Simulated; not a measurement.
A series of calculations on TiOs

## 1. Vibrations

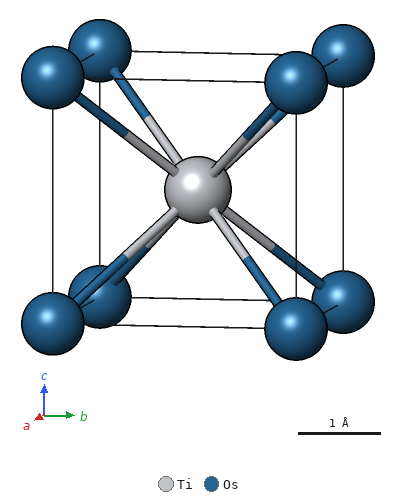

Lattice vibrations of a crystal of TiOs relaxed at 8 GPa, space group Pm-3m (No. 221), at the zone centre. Style: ball-and-stick. Shown: the cell of the calculation, slightly off an axis.

These are results of DFT PBEsol, scalar-relativistic, plane waves, PAW, not measurements.

Input
```yaml
crystal:
  lattice:
    - [3.0330911113, 0.0, 0.0]
    - [0.0, 3.0330911113, 0.0]
    - [0.0, 0.0, 3.0330911113]
  atoms:
    - { symbol: Ti, position: [0.5, 0.5, 0.5] }
    - { symbol: Os, position: [0.0, 0.0, 0.0] }
basis:
  ecutwfc: 420
kpoints:
  mp_grid: { grid: [14, 14, 14] }
hamiltonian:
  xc: pbesol
scf:
  occupations: { method: fermi_dirac, width: 0.15 }
output:
  eigenvalues: true
phonons:
  method: dfpt
  eigenvectors: true
```

Command:
```bash
dft run input.yaml --threads 1 --pin off --max-ram 3072MiB --backend cpu --events-out ev --progress --plain --runs-dir out
```

The frequencies depend somewhat on the k-mesh and the smearing.

Q: List the optical modes.

A: The calculation's cell holds 2 atoms, so there are 3 optical modes, in 1 level. The optical modes span T₁u. No level is unstable.

```
level  symmetry  frequency (cm⁻¹)         activity
    1       T₁u               249  infrared-active
```

In this calculation the crystal has no gap, so free carriers would screen its infrared response.

The modes drawn as arrows (one member of each degenerate set):

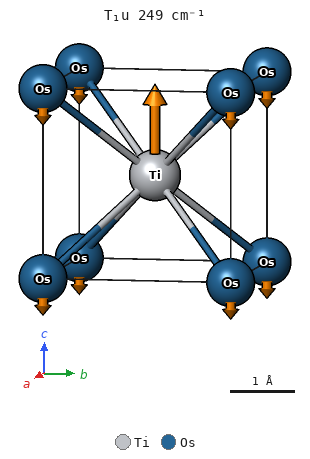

## 2. Softest mode

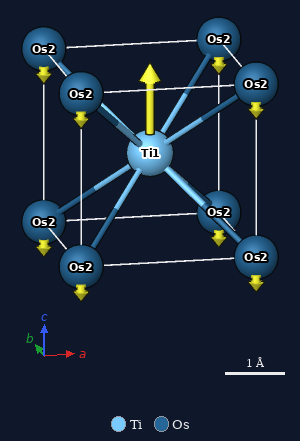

The lowest optical mode of crystalline TiOs, space group Pm-3m (No. 221), at the zone centre. Displacements are drawn as yellow arrows; their common scale and sign are arbitrary. The picture is a ball-and-stick view of the cell of the calculation, seen slightly off an axis.

All numbers below come from DFT PBEsol, scalar-relativistic, plane waves, PAW.

Input file:
```yaml
crystal:
  lattice:
    - [3.0618553582, 0.0, 0.0]
    - [0.0, 3.0618553582, 0.0]
    - [0.0, 0.0, 3.0618553582]
  atoms:
    - { symbol: Ti, position: [0.5, 0.5, 0.5] }
    - { symbol: Os, position: [0.0, 0.0, 0.0] }
basis:
  ecutwfc: 420
kpoints:
  mp_grid: { grid: [14, 14, 14] }
hamiltonian:
  xc: pbesol
scf:
  occupations: { method: fermi_dirac, width: 0.15 }
output:
  eigenvalues: true
phonons:
  method: dfpt
  eigenvectors: true
```

Run as
```bash
dft run input.yaml --threads 1 --pin off --max-ram 3072MiB --backend cpu --events-out ev --progress --plain --runs-dir out
```

The frequencies depend somewhat on the k-mesh and the smearing.

### Is the structure stable against all modes at this point?

Yes: this softest mode has a real frequency, and so have all others here. That speaks for this wave vector alone: the rest of the zone isn't judged here. This is the T₁u mode (triply degenerate; one member of the set is drawn) at 6.99 THz, the only optical level, infrared-active by symmetry. The Ti sublattice moves against the Os sublattice, along c; the kinetic energy is shared as Ti 80 %, Os 20 %. In this calculation the crystal has no gap, so free carriers would screen its infrared response.

## 3. Softest mode

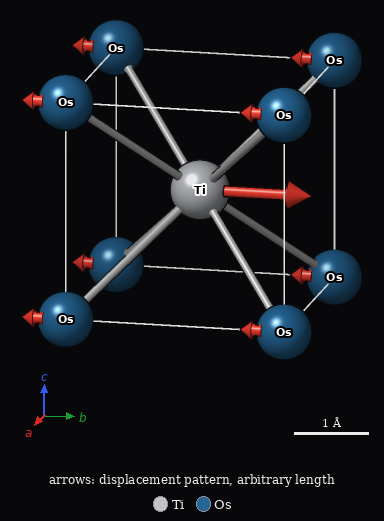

The lowest optical mode of solid TiOs at 0.98 times its rest volume, space group Pm-3m (No. 221), at the zone centre. Displacements are drawn as red arrows; their common scale and sign are arbitrary. The picture is a ball-and-stick view of the cell of the calculation, seen slightly off an axis.

Level of theory: DFT PBEsol, scalar-relativistic, plane waves, PAW.

Input
```yaml
crystal:
  lattice:
    - [3.0413053742, 0.0, 0.0]
    - [0.0, 3.0413053742, 0.0]
    - [0.0, 0.0, 3.0413053742]
  atoms:
    - { symbol: Ti, position: [0.5, 0.5, 0.5] }
    - { symbol: Os, position: [0.0, 0.0, 0.0] }
basis:
  ecutwfc: 420
kpoints:
  mp_grid: { grid: [14, 14, 14] }
hamiltonian:
  xc: pbesol
scf:
  occupations: { method: fermi_dirac, width: 0.15 }
output:
  eigenvalues: true
phonons:
  method: dfpt
  eigenvectors: true
```

Launched with:
```bash
dft run input.yaml --threads 1 --pin off --max-ram 3072MiB --backend cpu --events-out ev --progress --plain --runs-dir out
```

The frequencies depend somewhat on the k-mesh and the smearing.

> Is the structure stable against all modes at this point?

Yes: this softest mode has a real frequency, and so have all others here. That speaks for this wave vector alone: the rest of the zone isn't judged here. This is the T₁u mode (triply degenerate; one member of the set is drawn) at 30.3 meV, the only optical level, infrared-active by symmetry. The Ti sublattice moves against the Os sublattice, along b; the kinetic energy is shared as Ti 80 %, Os 20 %. In this calculation the crystal has no gap, so free carriers would screen its infrared response.

Timing: 3 timed runs behind this (PBEsol phonon) needed 21 s of wall time each, on one thread of Intel Xeon 6975P-C (Granite Rapids). The hosts were shared, so the times are rough. The program was a development build.
